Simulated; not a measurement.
# Run report: AgBr, geometry relaxation (part 2 of 2)

The same run, continued: AgBr (4 atoms in the cell); DFT, LDA, plane waves, PAW, no spin polarisation; cutoff 420 eV, 6×6×4 k-mesh, Fermi–Dirac smearing of 0.02 eV. The structure derives from a Materials Project entry. The geometry comes from this level: PBE.

Geometry of the input (Å; fractional positions):
```
4.1325  0.0000  0.0422
0.0000  4.1318  0.0000
-0.0577  0.0000  5.8394
Ag 0.7498  0.7500  0.7499
Ag 0.2502  0.2500  0.2501
Br 0.2498  0.2500  0.7500
Br 0.7502  0.7500  0.2500
```

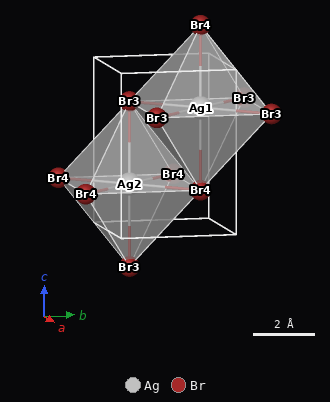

Fig. 1: The geometry at step 2 of the log (polyhedral view of the cell of the calculation, seen slightly off an axis; polyhedra are completed across the faces of the cell; atoms are numbered from 1 in the order of the input).

Log, continued:
```
SCF iter   1: F=—  HF=-20304.943996 eV  |F-HF|=—  |Δ(HF+E_count)|=         —  Δρ=8.19e-5  dr2=3.29e-6  ethr=4.33e-8  ⟨swp⟩=3.0  Hψ=9355  notcnv=0
preconditioner: auto → Resta (q_TF=auto, 2.504 Å⁻¹)  ε∞=6.5  [insulator: Δε(μ)=0.379 eV  Ē_g=10.200 eV  σ=0.020 eV  W_gap=1.00  n_scr=20 (ndim 8)  ℏωp=23.9 eV  f_vac=0.008  D(μ)=0.00/eV (n_scr^D=0)  ε∞_Penn≈6.5]
SCF iter   2: F=—  HF=-20304.943996 eV  |F-HF|=—  |Δ(HF+E_count)|=   8.74e-7  Δρ=4.44e-5  dr2=1.23e-6  ethr=6.33e-9  ⟨swp⟩=1.0  Hψ=1792  notcnv=0
SCF iter   3: F=-20304.943995 eV  HF=-20304.943995 eV  |F-HF|=6.01e-8  |Δ(HF+E_count)|=   3.67e-7  Δρ=1.45e-5  dr2=1.18e-7  ethr=4.33e-10  ⟨swp⟩=7.6  Hψ=12725  notcnv=0
SCF 4 converged in 3 iterations: F = -20304.943995 eV  dr2 = 1.18e-7
relax step   4: F+E_penalty+E_count = -20304.94399517 eV  Δ(F+E_penalty+E_count) = -4.590e-4 eV  max|allowed force component| = 1.395e-4 eV/Å  Δτ_max = 0.0001 Å  P = -0.009 GPa  Ω = 87.079 Å³  energy of the carried Pulay correction = +2.283e-3 eV  (3 SCF iters, dr2 threshold 2.25e-7 eV, accepted)
Initial wavefunctions: pseudopotential atomic-orbital guess (no wavefunctions were taken with the density)
iter 1 solved again at ethr=1.05e-7 eV; its pass at ethr=3.10e-3 eV (dr2=5.44e-5 eV) is discarded
SCF iter   1: F=—  HF=-20304.941457 eV  |F-HF|=—  |Δ(HF+E_count)|=         —  Δρ=1.98e-4  dr2=4.10e-6  ethr=1.05e-7  ⟨swp⟩=4.1  Hψ=13157  notcnv=0
preconditioner: auto → Resta (q_TF=auto, 2.504 Å⁻¹)  ε∞=6.5  [insulator: Δε(μ)=0.379 eV  Ē_g=10.200 eV  σ=0.020 eV  W_gap=1.00  n_scr=20 (ndim 8)  ℏωp=23.9 eV  f_vac=0.009  D(μ)=0.00/eV (n_scr^D=0)  ε∞_Penn≈6.5]
SCF iter   2: F=—  HF=-20304.941466 eV  |F-HF|=—  |Δ(HF+E_count)|=   9.20e-6  Δρ=1.03e-4  dr2=1.50e-6  ethr=7.89e-9  ⟨swp⟩=2.0  Hψ=3245  notcnv=0
SCF iter   3: F=—  HF=-20304.941467 eV  |F-HF|=—  |Δ(HF+E_count)|=   5.93e-7  Δρ=2.32e-5  dr2=8.52e-8  ethr=2.89e-9  ⟨swp⟩=2.5  Hψ=2611  notcnv=0
SCF iter   4: F=—  HF=-20304.941467 eV  |F-HF|=—  |Δ(HF+E_count)|=   1.49e-8  Δρ=1.87e-6  dr2=1.49e-9  ethr=1.64e-10  ⟨swp⟩=2.0  Hψ=3148  notcnv=0
SCF iter   5: F=-20304.941467 eV  HF=-20304.941467 eV  |F-HF|=1.09e-11  |Δ(HF+E_count)|=   1.18e-9  Δρ=2.04e-7  dr2=2.50e-11  ethr=1.00e-12  ⟨swp⟩=5.5  Hψ=10484  notcnv=0
SCF 5 converged in 5 iterations: F = -20304.941467 eV  dr2 = 2.50e-11
relax step   5: F+E_penalty+E_count = -20304.94146690 eV  Δ(F+E_penalty+E_count) = +2.528e-3 eV  max|allowed force component| = 1.432e-4 eV/Å  Δτ_max = 0.0000 Å  P = -0.008 GPa  Ω = 87.079 Å³  stress off target by 1.13e-2 GPa  SCF on the basis re-selected at this cell (its energy is not comparable with the rows above)  (5 SCF iters)
basis re-selected at this cell: Δ(F+E_penalty+E_count) = +2.528e-3 eV, ΔP = +0.001 GPa vs the last step (what re-selecting the basis moved, of the pressure what is left beyond the Pulay correction that the steps carried, after the strain that the cell walked since its last selection, with what the two solves' SCF thresholds leave and, on support functions, any second-order correction that the steps lacked; it is no measure of the basis error at this ecutwfc). The dense FFT grid was sized anew with the basis: this SCF ran on 27×27×40 points, the steps before it on 30×30×40, so part of this shift can come from that change (see relax.cell in the input reference). This SCF's stress stands 1.13e-2 GPa from its target on what of the cell is left free (relax.cell.stress_tol is 5.00e-2 GPa) and its largest allowed force component is 1.43e-4 eV/Å (relax.f_tol is 5.00e-3 eV/Å): within both
SCF converged after 5 iterations
Free energy (F): -20304.941467 eV
Harris-Foulkes:  -20304.941467 eV  (|F-HF|=1.09e-11)
Internal energy: -20304.941466 eV  (E = F + TS)
E sigma→0 (E₀):  -20304.941466 eV
Entropy (-TS):   -0.000001 eV (-0.000 meV/atom)
Fermi energy:    9.551253 eV
--- Per-component energies (eV) ---
  E_band       = -684.055203
  E_kinetic    = 1326.231168
  E_local      = -6414.565554  (includes V_loc(G=0)·N_el)
  E_nonlocal   = 323.434752
  E_hartree    = 2808.479982
  E_xc         = -887.438409
  E_vxc        = -675.972151  (∫ρ·V_xc dr)
  E_paw        = -11868.430315  (= ΣΔE_a)
  E_vpaw       = -860.143821  (= ΣTr[D̂ρ^β])
  E_aug_tail   = 0.000530  (compensation charges beyond the density's cutoff)
  E_ewald      = -5594.516256
  E_core_change = 1.862638  (= ΣΔE_core)
  E_smearing   = -0.000001  (= −TS)
  E_closure    = -0.000000  (closes the sum)
  Σ components = -20304.941467   (vs F -20304.941467, Δ=0.00e0)
--- Forces (eV/Å), atoms counted from 1 ---
  atom   1  Ag     0.00011028     0.00000000     0.00014325
  atom   2  Ag    -0.00011028     0.00000000    -0.00014325
  atom   3  Br    -0.00008451     0.00000000     0.00008317
  atom   4  Br     0.00008451     0.00000000    -0.00008317
  max |Σ_I F_I| component: 1.36e-20 eV/Å
--- Stress (GPa, compression-positive) ---
       -0.007522       0.000000      -0.000975
        0.000000      -0.006224       0.000000
       -0.000975       0.000000      -0.011053
  P = ⅓ Tr σ = -0.0083 GPa (-0.083 kbar)
--- Band table (eV; the first three rows and the last of 56) ---
  k-point 0: bands = ["-80.9630", "-80.9629", "-44.5576", "-44.5556", "-44.5555", "-44.5550", "-44.5544", "-44.5544", "-6.3716", "-5.7650", "4.3595", "5.7373", "6.0354", "6.0361", "6.0905", "6.0907", "6.0930", "6.0932", "6.0942", "6.2945", "6.6087", "6.6087", "6.7674", "7.0952", "7.0985", "7.0989", "9.7208", "10.4975", "16.1320", "18.5328", "19.1764", "19.1778"]
  k-point 1: bands = ["-80.9630", "-80.9629", "-44.5572", "-44.5554", "-44.5554", "-44.5554", "-44.5546", "-44.5546", "-6.2711", "-5.8386", "4.1000", "5.1274", "5.7884", "5.8778", "5.8783", "5.9480", "5.9482", "6.0400", "6.1231", "6.2647", "6.8842", "6.8844", "7.1682", "7.2066", "7.2071", "7.3198", "11.0787", "11.1827", "16.3137", "17.4838", "17.9276", "18.0200"]
  k-point 2: bands = ["-80.9629", "-80.9629", "-44.5563", "-44.5563", "-44.5550", "-44.5550", "-44.5550", "-44.5550", "-6.0415", "-6.0415", "4.2025", "4.2026", "5.8050", "5.8051", "5.8053", "5.8055", "5.9132", "5.9133", "6.1934", "6.1935", "7.1954", "7.1956", "7.1957", "7.1960", "7.4132", "7.4136", "12.5883", "12.5884", "15.8266", "15.8270", "16.8890", "16.8892"]
  k-point 55: bands = ["-80.9629", "-80.9629", "-44.5563", "-44.5563", "-44.5563", "-44.5563", "-44.5561", "-44.5561", "-5.7198", "-5.7198", "4.4999", "4.4999", "4.7337", "4.7337", "4.7339", "4.7339", "6.6093", "6.6093", "6.6470", "6.6470", "6.7023", "6.7023", "6.7027", "6.7027", "7.4779", "7.4779", "13.0769", "13.0769", "16.2879", "16.2879", "16.8607", "16.8607"]
--- Relaxed structure (4 steps of the walk, 4 accepted, 1 SCFs on fresh bases) ---
  F+E_penalty+E_count = -20304.94146690 eV   max|allowed force component| = 1.432e-4 eV/Å   (the final SCF, on the basis selected at the relaxed cell)
  cell:  # Å, volume = 87.0791 Å³
    - [3.9497988290485693, 5.051905460335117e-19, 0.03996923114513236]
    - [9.060388368973044e-20, 3.9496634606724452, 4.054778094392172e-17]
    - [-0.05572582285263839, 5.730424895700523e-17, 5.581297017850486]
  atoms:
    - { symbol: Ag, position: [0.7499600242834993, 0.7499999999999999, 0.7499853984174084] }
    - { symbol: Ag, position: [0.25003997571650105, 0.24999999999999997, 0.2500146015825915] }
    - { symbol: Br, position: [0.2499759958938062, 0.24999999999999997, 0.7500044650438755] }
    - { symbol: Br, position: [0.750024004106194, 0.7499999999999999, 0.24999553495612453] }
```

File rho_z.tsv:
```
# z_ang	rho[e/angstrom^3]
# format = dft-planar-average/11
# lattice	3.949798829	0.000000000	0.039969231
# lattice	0.000000000	3.949663461	0.000000000
# lattice	-0.055725823	0.000000000	5.581297018
# sites	4
# site	47	2.920397672	2.962247596	4.215866593
# site	47	0.973675334	0.987415865	1.405399656
# site	35	0.945560280	0.987415865	4.195989032
# site	35	2.948512726	2.962247596	1.425277217
0.000000	9.452761e-2
0.139539	1.023159e-1
0.279079	1.278795e-1
0.418618	1.770032e-1
0.558158	2.630904e-1
0.697697	4.092531e-1
0.837236	6.279574e-1
0.976776	9.013541e-1
1.116315	1.180662e0
1.255854	1.395522e0
1.395394	1.477241e0
1.534933	1.395704e0
1.674473	1.180954e0
1.814012	9.016586e-1
1.953551	6.281990e-1
2.093091	4.094031e-1
2.232630	2.631641e-1
2.372169	1.770373e-1
2.511709	1.278990e-1
2.651248	1.023292e-1
2.790788	9.453933e-2
2.930327	1.023292e-1
3.069866	1.278990e-1
3.209406	1.770373e-1
3.348945	2.631641e-1
3.488485	4.094031e-1
3.628024	6.281990e-1
3.767563	9.016586e-1
3.907103	1.180954e0
4.046642	1.395704e0
4.186181	1.477241e0
4.325721	1.395522e0
4.465260	1.180662e0
4.604800	9.013541e-1
4.744339	6.279574e-1
4.883878	4.092531e-1
5.023418	2.630904e-1
5.162957	1.770032e-1
5.302496	1.278795e-1
5.442036	1.023159e-1
```

Trajectory as extended XYZ (Å, eV, eV/Å), 5 frames, from step=1 to step=5:
```
4
Lattice="4.1325 0.0000 0.0422 0.0000 4.1318 0.0000 -0.0577 0.0000 5.8394" Properties=species:S:1:pos:R:3:forces:R:3 step=1 energy=-20304.66842 pressure_GPa=-6.00
Ag    3.0553    3.0988    4.4109    0.0001   0.0000   0.0002
Ag    1.0194    1.0329    1.4707   -0.0001   0.0000  -0.0002
Br    0.9889    1.0329    4.3901    0.0011   0.0000   0.0000
Br    3.0859    3.0988    1.4915   -0.0011   0.0000   0.0000
4
Lattice="3.9311 0.0000 0.0400 0.0000 3.9306 0.0000 -0.0551 0.0000 5.5551" Properties=species:S:1:pos:R:3:forces:R:3 step=2 energy=-20304.94073 pressure_GPa=0.93
Ag    2.9065    2.9480    4.1961    0.0000   0.0000   0.0003
Ag    0.9695    0.9827    1.3990    0.0000   0.0000  -0.0003
Br    0.9410    0.9827    4.1764    0.0004   0.0000   0.0002
Br    2.9350    2.9480    1.4187   -0.0004   0.0000  -0.0002
4
Lattice="3.9559 0.0000 0.0401 0.0000 3.9556 0.0000 -0.0557 0.0000 5.5899" Properties=species:S:1:pos:R:3:forces:R:3 step=3 energy=-20304.94354 pressure_GPa=-0.30
Ag    2.9249    2.9667    4.2224    0.0001   0.0000   0.0002
Ag    0.9753    0.9889    1.4076   -0.0001   0.0000  -0.0002
Br    0.9471    0.9889    4.2025    0.0000   0.0000   0.0001
Br    2.9531    2.9667    1.4275    0.0000   0.0000  -0.0001
4
Lattice="3.9498 0.0000 0.0400 0.0000 3.9497 0.0000 -0.0557 0.0000 5.5813" Properties=species:S:1:pos:R:3:forces:R:3 step=4 energy=-20304.94400 pressure_GPa=-0.01
Ag    2.9204    2.9622    4.2159    0.0001   0.0000   0.0001
Ag    0.9737    0.9874    1.4054   -0.0001   0.0000  -0.0001
Br    0.9456    0.9874    4.1960    0.0000   0.0000   0.0001
Br    2.9485    2.9622    1.4253    0.0000   0.0000  -0.0001
4
Lattice="3.9498 0.0000 0.0400 0.0000 3.9497 0.0000 -0.0557 0.0000 5.5813" Properties=species:S:1:pos:R:3:forces:R:3 step=5 energy=-20304.94147 pressure_GPa=-0.01
Ag    2.9204    2.9622    4.2159    0.0001   0.0000   0.0001
Ag    0.9737    0.9874    1.4054   -0.0001   0.0000  -0.0001
Br    0.9456    0.9874    4.1960   -0.0001   0.0000   0.0001
Br    2.9485    2.9622    1.4253    0.0001   0.0000  -0.0001
```

Key numbers:

```json
{"quantity": "outcome", "value": "converged"}
{"quantity": "space group (tolerance 0.01 Å)", "value": "Fm-3m (225)"}
{"quantity": "electrons treated", "value": "52"}
{"quantity": "free energy", "value": "−20304.9415 eV"}
{"quantity": "Fermi energy", "value": "9.551 eV"}
{"quantity": "band gap", "value": "0.38 eV"}
{"quantity": "pressure", "value": "−0.01 GPa"}
{"quantity": "final volume", "value": "87.08 Å³"}
{"quantity": "largest force (length of the vector) at the end", "value": "under 0.001 eV/Å"}
{"quantity": "final cell", "value": "a = 3.950 Å, b = 3.950 Å, c = 5.582 Å, α = 90.00°, β = 89.99°, γ = 90.00°"}
{"quantity": "hardware", "value": "2 threads of Arm Neoverse N1, 98 GiB of memory available, shared host"}
{"quantity": "wall time", "value": "41 s (CPU time 78 s)"}
{"quantity": "peak memory", "value": "0.46 GiB"}
```
